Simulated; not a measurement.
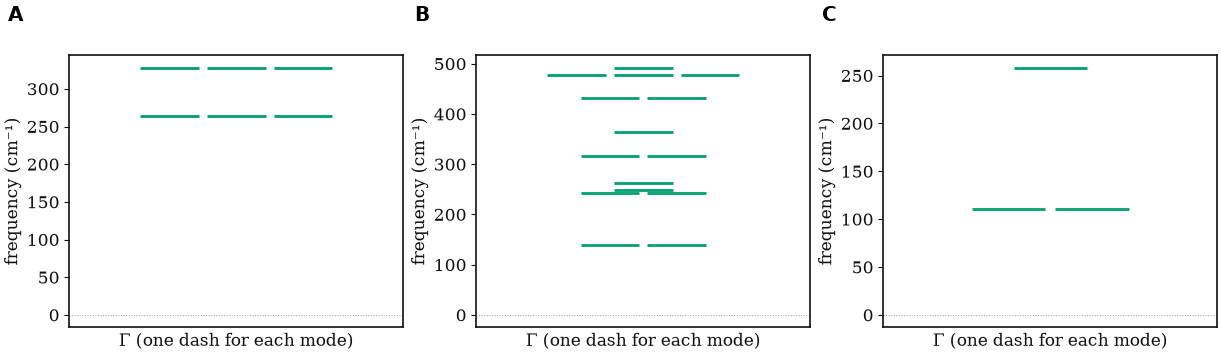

Each panel shows the zone-centre optical phonon frequencies (the three acoustic modes are left out) for one of these solids: CaF₂, Fm-3m (No. 225), 12.8 Å³/atom; Cu, P6_3/mmc (No. 194), 11.1 Å³/atom; YOF, R-3m (No. 166), 12.5 Å³/atom.

Method: harmonic phonon frequencies at the zone centre with atoms at rest in the given cell, without the long-range term of polar modes, the three translations left out, imaginary frequencies are negative; plane waves with PAW datasets, Γ-centred k mesh. Level: LDA, no spin polarisation.

Q: Match the panels to the solids.

A: A is CaF₂ (modes from 263.4 to 328.1 cm⁻¹); B is YOF (modes from 139.7 to 492.2 cm⁻¹); C is Cu (modes from 110.2 to 258.2 cm⁻¹).

For Cu, limits of the calculation: metal sensitive to the k mesh.

Cost: 3 timed runs behind this (LDA phonon) needed 29 to 51 s of wall time each, on 1 to 2 threads of AMD EPYC 9R45 (Zen 5) or Intel Xeon Platinum 8375C (Ice Lake). The hosts were shared with other jobs. The program was a development build.
